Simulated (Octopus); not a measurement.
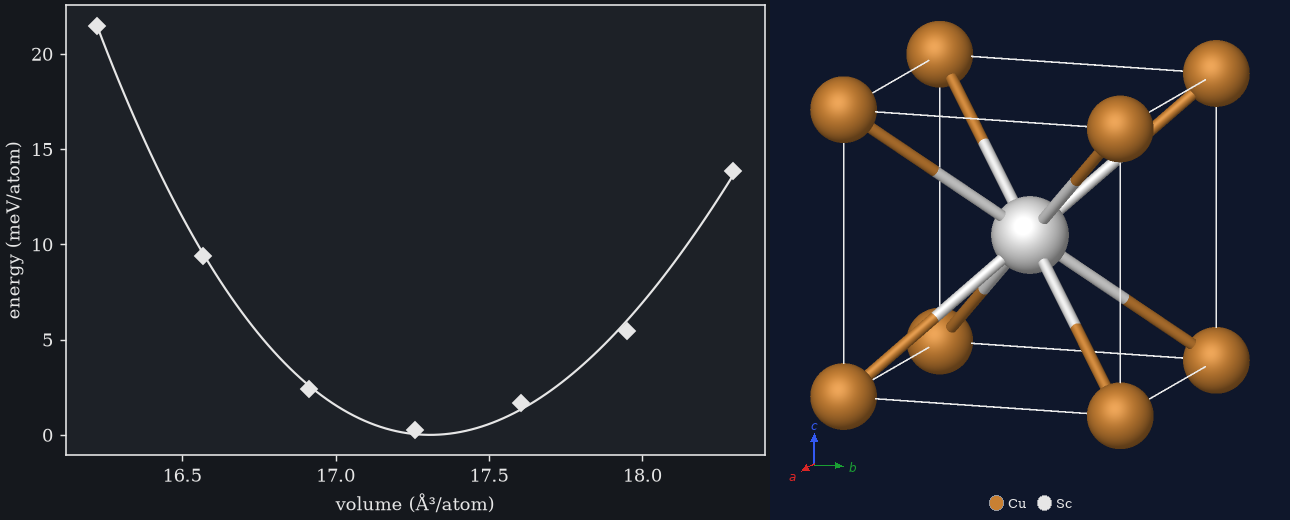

The picture above shows the energy against volume for ScCu, space group Pm-3m (No. 221). The conventional cell is drawn beside the plot.

Cell as given: a = 3.256 Å, b = 3.256 Å, c = 3.256 Å, α = 90.00°, β = 90.00°, γ = 90.00°; 2 atoms.

How it was computed, with Octopus 16.4: DFT on a real-space grid with pseudopotentials, no spin polarisation; energies at scaled volumes of the given cell, shape and fractions fixed, counted from the fit's minimum, third-order Birch-Murnaghan fit. Level: PBE.

```csv
setting,value
k mesh,8×8×8
occupations,Fermi–Dirac
smearing width,0.05 eV
potentials,pseudodojo_pbe
program settings,"grid points 29,29,29"
```

This calculation gives: equilibrium volume 17.31 Å³/atom and bulk modulus 87.6 GPa.

Now Sc is replaced by Zr on all its sites, which gives ZrCu in the same structure. Predict the effect.

The equilibrium volume rises from 17.31 to 17.57 Å³/atom (+1.5 %) and the bulk modulus rises from 87.6 to 115.9 GPa (+32 %).

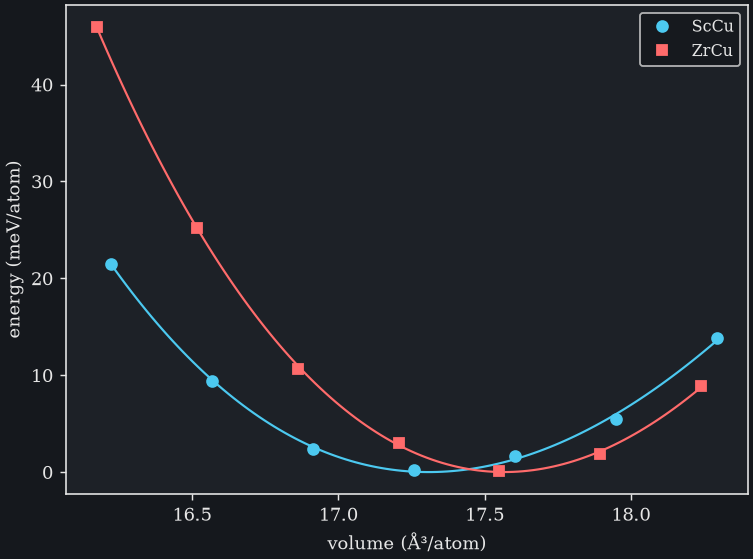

The two results together.

V0 and the bulk modulus come from third-order Birch–Murnaghan fits.

Timing: 16 timed runs behind this (PBE equation of state; inputs of 2 atoms) took 5.8 to 49 min of wall time each (median 6.8 min), on one thread of Arm Neoverse V1 or Arm Neoverse V2. The hosts were shared, so the times are rough.
